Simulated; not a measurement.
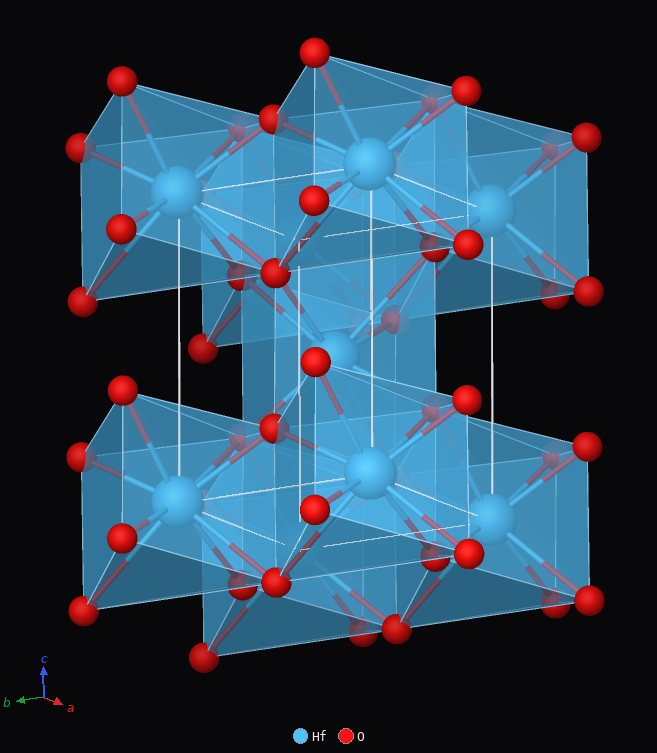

A polyhedral rendering, viewed from a general direction. The box is the simulation cell; atoms on or close to its faces, edges and corners are drawn wherever they repeat. A few atoms beyond the faces are included.

Input deck:
```yaml
crystal:
  lattice:
    - [3.7991186363, -0.0779656002, -0.0098836521]
    - [-0.0779656002, 3.6509667503, -0.0238277322]
    - [-0.0144347452, -0.0347996104, 5.2628076266]
  atoms:
    - { symbol: Hf, position: [0.4914190968, 0.5046184767, 0.5010799005] }
    - { symbol: Hf, position: [-0.019355404, -0.001414625, 0.0020299548] }
    - { symbol: O, position: [-0.0007590091, 0.499825293, 0.6978716371] }
    - { symbol: O, position: [0.5297696589, 0.0062725484, 0.8161007837] }
    - { symbol: O, position: [0.5067083904, -0.0139336438, 0.2887015461] }
    - { symbol: O, position: [-0.0077827329, 0.5046319506, 0.1942161777] }
basis:
  ecutwfc: 420
kpoints:
  mp_grid: { grid: [6, 6, 4] }
hamiltonian:
  xc: pbe
scf:
  occupations: { method: gaussian, width: 0.05 }
output:
  forces: true
  stress: true
  eigenvalues: true
```
Run as:
```sh
dft run input.yaml --threads 1 --pin off --max-ram 2560MiB --backend cpu --events-out ev --progress --plain --runs-dir out
```

Method used: DFT PBE, scalar-relativistic, plane waves, PAW. It ran with an energy cutoff of 420 eV, a 6×6×4 mesh of k-points, Gaussian smearing of 0.05 eV, no spin polarisation.

Predict the gap.

An insulator at this level, with a gap of 4.13 eV on the k-mesh (the true edges may lie between mesh points, so the gap can be somewhat smaller).

What pressure does the calculation give for this cell?

The computed pressure is -12.3 GPa (stretched: it would shrink). The stress isn't hydrostatic: its largest component is 16.6 GPa in size.

It goes back to a structure listed in the Materials Project. The cell was then strained or its atoms displaced on purpose. It was the input of a calculation with the program.

At this level of theory the cell isn't at rest (stretched, at -12 GPa and force components up to 2.0 eV/Å), so its distances can differ from those at equilibrium, the more so the softer the solid.

Cost: the PBE single point behind this (6 atoms in its input) took 18 s on one thread of Arm Neoverse V2, with a peak memory of 0.42 GiB. The host was shared, so the time is rough. The program was a development build.
